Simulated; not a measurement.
Structure data:

```yaml
crystal:
  lattice:
    - [4.14959, 0.00000, 0.00000]
    - [-2.07480, 3.59365, 0.00000]
    - [0.00000, 0.00000, 6.75967]
  atoms:
    - { symbol: Ge, position: [0.66667, 0.33333, 0.06256] }
    - { symbol: Ge, position: [0.33333, 0.66667, 0.56256] }
    - { symbol: Ge, position: [0.66667, 0.33333, 0.43744] }
    - { symbol: Ge, position: [0.33333, 0.66667, 0.93744] }
    - { symbol: H, position: [0.00000, 0.00000, 0.00000] }
    - { symbol: H, position: [0.00000, 0.00000, 0.50000] }
```

> What crystal do these data define?

This is Ge2H. The structure has P6_3/mmc (No. 194) symmetry and a primitive hexagonal lattice. The cell comprises 2 formula units: 4 Ge, 2 H. Within bonding distance, the neighbour counts come to Ge 4.

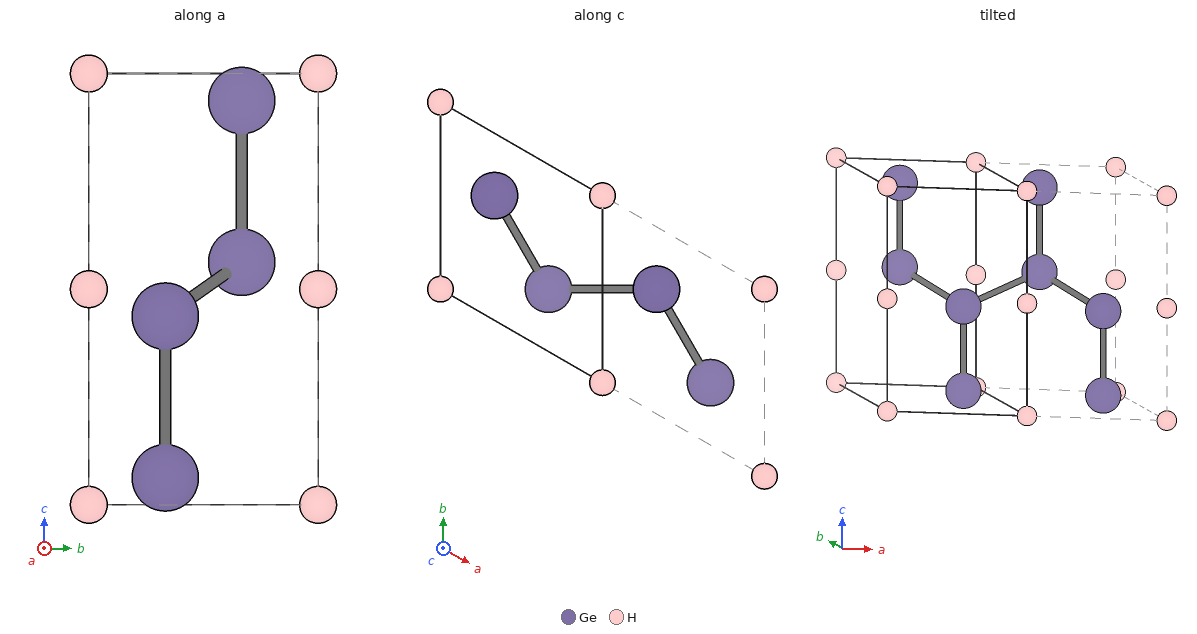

Structure drawing (ball-and-stick), viewed along the a axis, along the c axis and slightly off an axis. One conventional unit cell is drawn solid; the view covers 2×1×1 cells. Colours: germanium purple, hydrogen pink.

Origin of the cell: a structure based on an entry of the Materials Project. The geometry comes from a coarse first relaxation with DFT PBE, scalar-relativistic, plane waves, PAW.

The PBE cell relaxation behind this (6 atoms in its input) took 9.3 s of wall time on 2 threads of Arm Neoverse V1, with a peak memory of 0.4 GiB. Launch command: `dft run input.yaml --threads 2 --pin off --max-ram 5120MiB --backend cpu --events-out ev --progress --plain --runs-dir out`. The host was shared, and the program was a development build.
